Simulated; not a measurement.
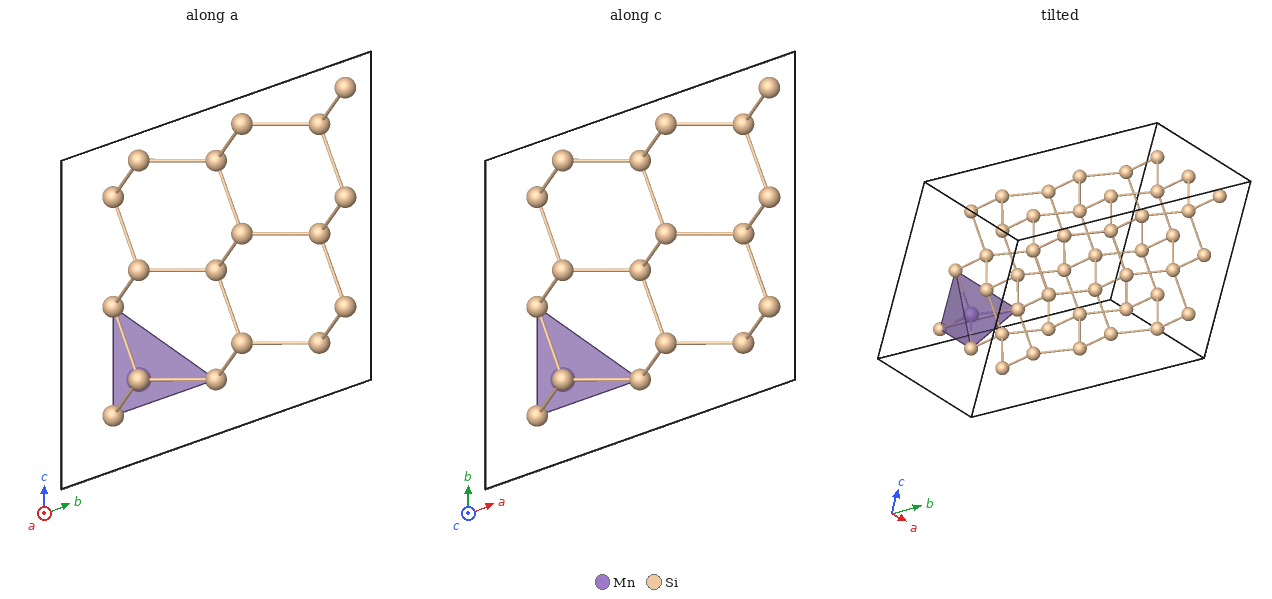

This polyhedral model is shown along the a axis, along the c axis and slightly off an axis. The box is the simulation cell; atoms on or close to its faces, edges and corners are drawn wherever they repeat.

Bond cut-offs: Mn–Si up to 3.25 Å, Si–Si up to 2.58 Å (cut-off distances).

The composition is MnSi53.

> Describe the environment of the Mn atoms.

Each Mn has four Si in a tetrahedral arrangement.

> What extended units do the bonds make?

The bonds build a three-dimensional framework.

> Which coordination polyhedra are shown, and how do they join?

The polyhedra are MnSi4 tetrahedra; they share no atoms with one another.

It goes back to a structure as deposited in the Crystallography Open Database, repeated into a supercell with a point defect put in. The atoms were relaxed in a fixed cell with DFT, PBE, plane-wave PAW, scalar-relativistic.

A run of the calculation behind this (54 atoms in its input) took 75 s of wall time on 4 threads of Arm Neoverse V1, with a peak memory of 4.3 GiB. The host was shared, and the program was a development build.
